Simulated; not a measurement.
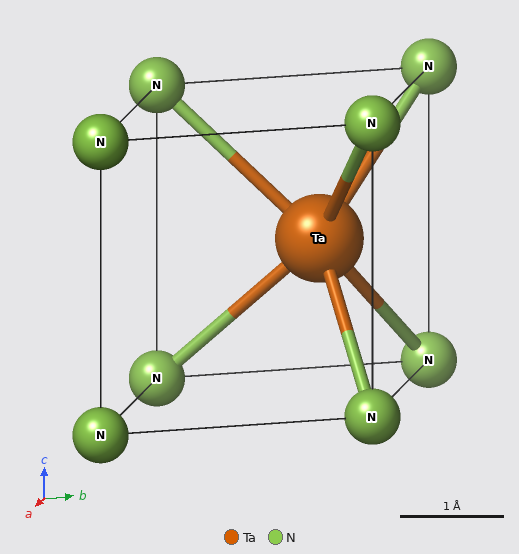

A ball-and-stick rendering, viewed slightly off an axis. The simulation cell is outlined; an atom on or near a face, edge or corner is repeated at each equivalent position.

The calculation's input:
```yaml
crystal:
  lattice:
    - [2.7945363741, 0.0, 0.0]
    - [-1.3972681871, 2.4201394918, 0.0]
    - [0.0, 0.0, 2.91520311]
  atoms:
    - { symbol: Ta, position: [0.3333333333, 0.6666666667, 0.5] }
    - { symbol: "N", position: [0.0, 0.0, 0.0] }
basis:
  ecutwfc: 420
kpoints:
  mp_grid: { grid: [18, 18, 14] }
hamiltonian:
  xc: pbe
scf:
  occupations: { method: gaussian, width: 0.1 }
output:
  forces: true
  stress: true
  eigenvalues: true
  populations: true
```
Run as:
```sh
dft run input.yaml --threads 1 --pin off --max-ram 1331MiB --backend cpu --events-out ev --progress --plain --runs-dir out
```

Electronic-structure method: DFT PBE, scalar-relativistic, plane waves, PAW. Parameters: E_cut = 420 eV, k-grid 18×18×14, Gaussian smearing of 0.1 eV, no spin polarisation.

Question: Classify it as metallic or gapped, with the value.

Answer: No gap: in this calculation bands cross the Fermi level.

Question: What is the computed pressure?

Answer: The computed pressure is 41.9 GPa (compressed: it would expand). The stress isn't hydrostatic: its largest component is 55.3 GPa in size.

The model was built from a structure as deposited in the Crystallography Open Database. The cell was then strained or its atoms displaced on purpose. A calculation with the program used it as input.

At this level of theory the cell isn't at rest (compressed, at 42 GPa), so its distances can differ from those at equilibrium, the more so the softer the solid.

Time and hardware: the PBE single point behind this (2 atoms in its input) took 22 s of wall time on one thread (processor not recorded). The program was a development build.
